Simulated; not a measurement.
A series of calculations on Ga3Se

**1. A change**

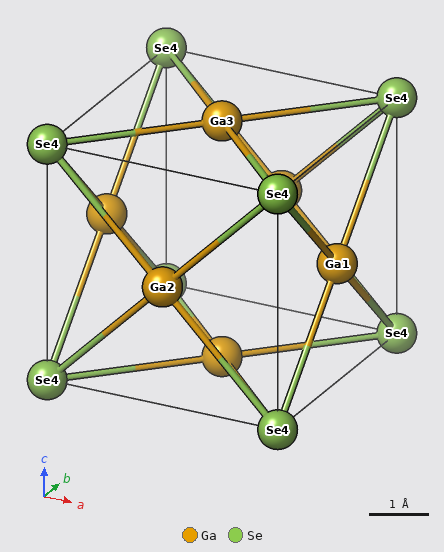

The starting point is a symmetric starting cell of Ga3Se. A ball-and-stick model of the cell of the calculation, seen from a free direction.

Computed with an electronic-structure code, DFT r2SCAN, scalar-relativistic, plane waves, PAW. Settings: plane-wave cutoff 500 eV; k-point mesh 10 × 10 × 10; occupations gaussian; smearing width 0.1 eV; no spin polarisation.

The variant: All lengths are scaled by −0.7 % (volume −2.2 %), the atoms keeping their fractional coordinates. No relaxation follows. The starting cell wasn't computed here and needn't be at equilibrium, so the pressure needn't be due to the change alone.

Question: Predict the response.

Answer: The pressure is −1.0 GPa (not all of it need come from the change, since the unchanged cell can be under pressure at this level too). All forces vanish by symmetry. Near-neighbour distances before and after: Ga–Se 3.134 → 3.111 Å. The space group stays Pm-3m (No. 221).

**2. A change**

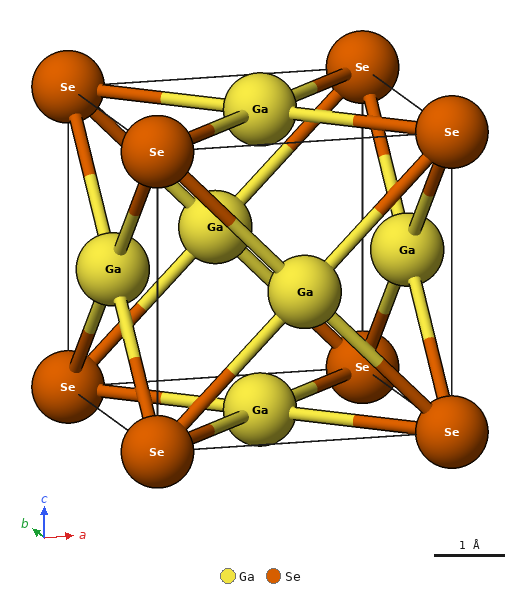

This is a symmetric starting cell of Ga₃Se. A ball-and-stick model of the cell of the calculation, seen slightly off an axis.

All numbers below come from DFT PBE, scalar-relativistic, plane waves, PAW. Set-up: plane-wave cutoff 420 eV; k-point mesh 10 × 10 × 10; occupations gaussian; smearing width 0.1 eV; no spin polarisation.

The variant: All lengths are scaled by −2.1 % (volume −6.1 %), the atoms keeping their fractional coordinates. No relaxation follows. The starting cell wasn't computed here and needn't be at equilibrium, so the pressure needn't be due to the change alone.

Input file:
```yaml
crystal:
  lattice:
    - [4.341156221, 0.0, 0.0]
    - [0.0, 4.341156221, 0.0]
    - [0.0, 0.0, 4.341156221]
  atoms:
    - { symbol: Ga, position: [0.0, 0.5, 0.5] }
    - { symbol: Ga, position: [0.5, 0.0, 0.5] }
    - { symbol: Ga, position: [0.5, 0.5, 0.0] }
    - { symbol: Se, position: [0.0, 0.0, 0.0] }
basis:
  ecutwfc: 420
kpoints:
  mp_grid: { grid: [10, 10, 10] }
hamiltonian:
  xc: pbe
scf:
  occupations: { method: gaussian, width: 0.1 }
output:
  forces: true
  stress: true
  eigenvalues: true
  populations: true
```

> Predict the response.

The pressure is 2.0 GPa (not all of it need come from the change, since the unchanged cell can be under pressure at this level too). All forces vanish by symmetry. Near-neighbour distances before and after: Ga–Se 3.134 → 3.070 Å. The space group stays Pm-3m (No. 221).

The changed structure in the same view:

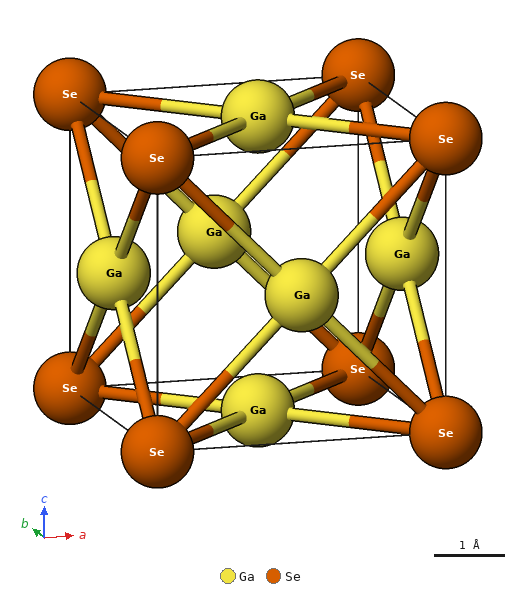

**3. Distortion**

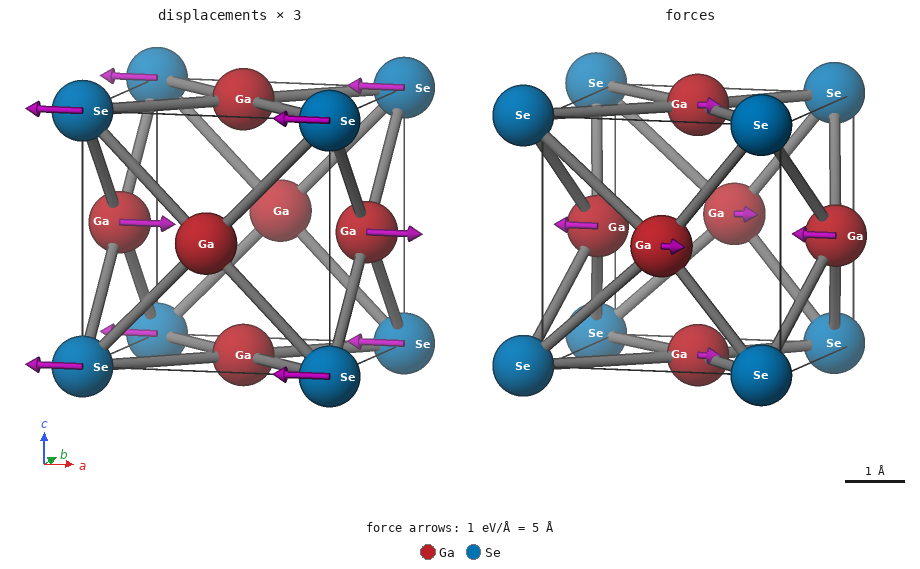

Left: a symmetric starting cell of Ga3Se, with purple arrows for the displacements applied to it (without the part that the change of the cell carries along). Right: the displaced structure with the computed forces. Besides, the cell is strained by −3.7 % along a and −2.2 % across it (volume −7.8 %). A ball-and-stick model of the cell of the calculation, seen slightly off an axis.

The calculation used an electronic-structure code, DFT PBEsol, scalar-relativistic, plane waves, PAW. Set-up: plane-wave cutoff 420 eV; k-point mesh 8 × 8 × 8; occupations gaussian; smearing width 0.1 eV; no spin polarisation.

Question: Where do the forces point?

Answer: Atoms are displaced by 0.34 Å relative to the cell: Se 0.34 Å along −a. No relaxation follows. The starting cell wasn't computed here and needn't be at equilibrium, so the pressure needn't be due to the change alone. The pressure is −0.3 GPa (not all of it need come from the change, since the unchanged cell can be under pressure at this level too). The principal stresses (compression positive) are −1.5 GPa along a and 0.3 GPa across it. The largest force is 0.16 eV/Å, on a Ga atom. The forces point partly back along the displacements (cosine −0.49). Some distances before and after: Ga–Se 3.134 → 2.812 to 3.294 Å. The space group (tolerance 0.01 Å) goes from Pm-3m (No. 221) to P4mm (No. 99).

Wall-clock times with 4 atoms in the input: PBE single point, 10 s; PBEsol single point, 19 s; r2SCAN single point, 24 s. They ran on one thread (processor not recorded). The times give a sense of scale, and aren't a controlled comparison. The program was a development build.
